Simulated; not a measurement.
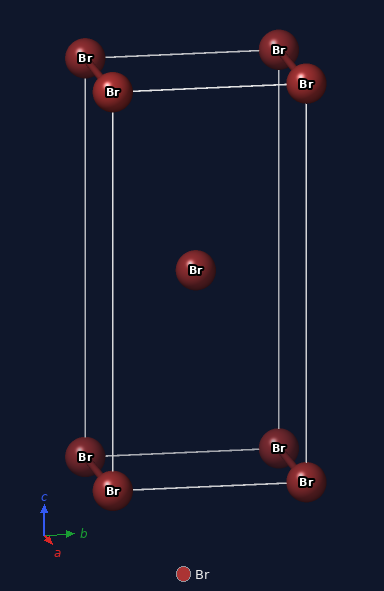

This ball-and-stick model is shown slightly off an axis. One conventional unit cell is framed, with atoms on its boundary repeated.

What is the number of atoms per cell?

Answer. 2 (bromine), counting shared atoms by their share.

What lattice type does the structure have?

Answer. Body-centred orthorhombic.

Identify the space group.

Answer. Immm (No. 71), with Br on 2a.

How far does the bonding extend?

Answer. The bonds build Br chains along [100].

The structure comes from a structure listed in the Materials Project. Earlier steps of the study may have refined or changed the cell and positions. The program was used for an electronic-structure calculation on it.

Run time: the PBE single point behind this took 1.5 s of wall time on one thread (processor not recorded). The program was a development build.
